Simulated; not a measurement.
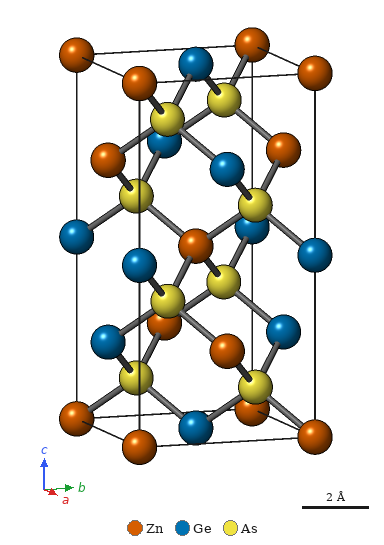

An orthographic ball-and-stick view of the structure, slightly off an axis. One conventional unit cell is framed, with atoms on its boundary repeated. Cell: a = 5.66 Å, b = 5.66 Å, c = 11.19 Å, α = 90.00°, β = 90.00°, γ = 90.00°.

The structure was taken from a structure as deposited in the Crystallography Open Database. Earlier steps of the study, as a rule a relaxation of our own, may have changed the cell and positions, so they can lie some per cent off the listed ones. It was run through an electronic-structure code as a DFT input.

What is this?

Answer. The solid is ZnGeAs2. Space group: I-42d (No. 122). Lattice: body-centred tetragonal. Type of structure: chalcopyrite. The cell comprises 4 formula units: 4 Zn, 4 Ge, 8 As. The Zn atoms are each bonded to four As in a tetrahedral arrangement at about 2.4 Å. Ge bonds to four As in a tetrahedral arrangement at about 2.4 Å. Each As atom has two Zn and two Ge in a tetrahedral arrangement (about 2.4 Å to Zn, 2.4 Å to Ge) around it. The bonds build a three-dimensional framework.

Method used: unnamed code, DFT PBEsol, scalar-relativistic, plane waves, PAW. It ran with a 420 eV plane-wave basis, k-points about 0.16 Å⁻¹ apart, Gaussian smearing of 0.01 eV, no spin polarisation.

Does it come out as a metal, or with a gap?

Answer. A semiconductor at this level, with a gap of 0.16 eV, direct.

What charge does Bader's analysis assign to each element?

Answer. Zn +0.46 e; Ge +0.46 e; As -0.46 e.

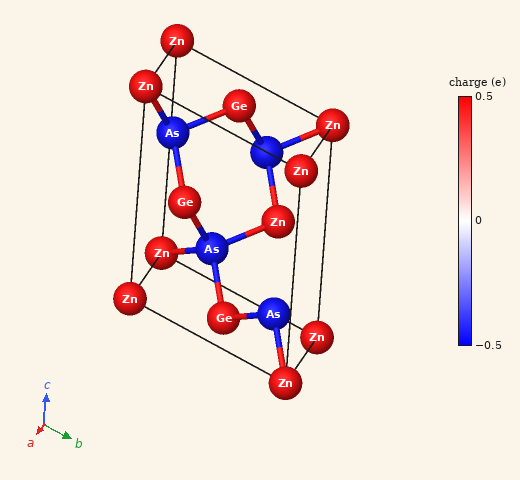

The atoms coloured by those charges. The run's cell of 8 atoms is drawn in a reduced setting, so axes and origin can differ from the first picture.

Is the structure in equilibrium?

Answer. Yes. All forces vanish to within 0.01 eV/Å. The pressure is 0.0 GPa, close to zero.

Time and hardware: a run of the PBEsol single point behind this (8 atoms in its input) took 2.6 min of wall time on 2 threads of AMD EPYC 9R45 (Zen 5), with a peak memory of 2.3 GiB. Command: `dft run input.yaml --threads 2 --pin off --max-ram 5120MiB --backend cpu --events-out ev --progress --plain --runs-dir out`. The host was shared, and the program was a development build.
